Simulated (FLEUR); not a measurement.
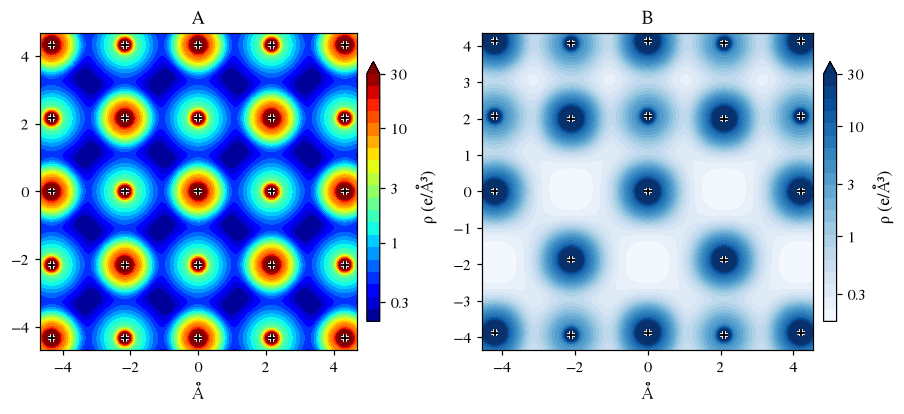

The electron density of 2 systems, each on a plane through atoms (crosses mark nuclei in the plane).

The calculation used Kohn-Sham DFT of a periodic cell, PBE, all-electron (FLEUR).

System 1: TiC, the (001) plane of the conventional cell. Space group Fm-3m; a structure from a database of computed crystals, not necessarily the ambient phase.

System 2: Mo₂N, the (100) plane of the conventional cell. Space group I4₁/amd.

Match each panel to its system.

Answer. Panel A is system 1, TiC: the plane holds Ti and C. Ti–C (2.17 Å): ρ is about 0.51 e/Å³ halfway. Panel B is system 2, Mo₂N: the plane holds Mo and N. Mo–N (2.06 Å): the density is about 0.76 e/Å³ at the midpoint.

Cost: of two timed runs behind this, the shorter took 18 s of wall time and the longer 17 min, on one thread of Arm Neoverse V2 or Intel Xeon 6975P-C (Granite Rapids). Shared hosts.
